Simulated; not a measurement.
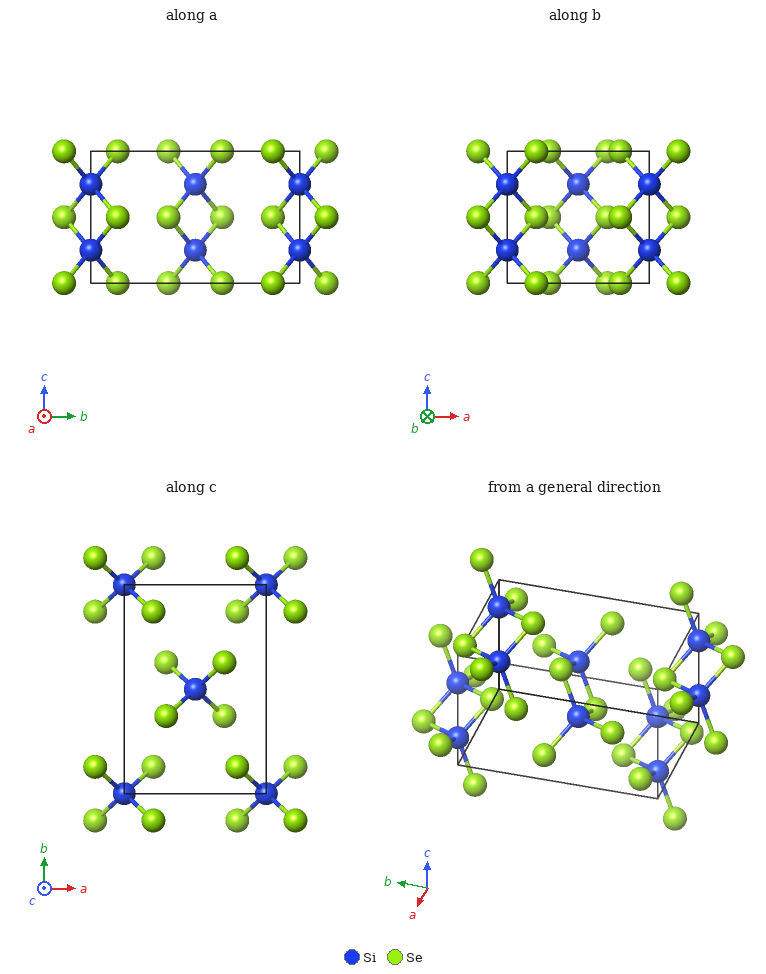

The crystal in a ball-and-stick representation, seen along the a axis, along the b axis, along the c axis and from a general direction. The parallelepiped is the conventional unit cell. A few atoms beyond the faces are included.

The lattice constants are a = 6.31 Å, b = 9.28 Å, c = 5.86 Å, α = 90.00°, β = 90.00°, γ = 90.00°.

The composition is SiSe₂.

Which of the Bravais lattices applies?

Body-centred orthorhombic.

Identify the space group.

Ibam (No. 72), with Si on 4a and Se on 8j.

To which atoms is each Se bonded?

Two Si in a bent arrangement at about 2.3 Å.

Describe the coordination of Si.

Each Si has four Se in a distorted tetrahedral arrangement at about 2.3 Å.

How do the bonded atoms link up through the crystal?

The bonds build SiSe2 chains along [001].

The model was built from a structure as deposited in the Crystallography Open Database. Earlier steps of the study may have refined or changed the cell and positions. An electronic-structure calculation with the program was run on it.

Run time: the PBEsol single point behind this (6 atoms in its input) took 3.9 min of wall time on 4 threads of Arm Neoverse N1, with a peak memory of 3.2 GiB. Command: `dft run input.yaml --threads 4 --pin off --max-ram 7168MiB --backend cpu --events-out ev --progress --plain --runs-dir out`. The host was shared, and the program was a development build.
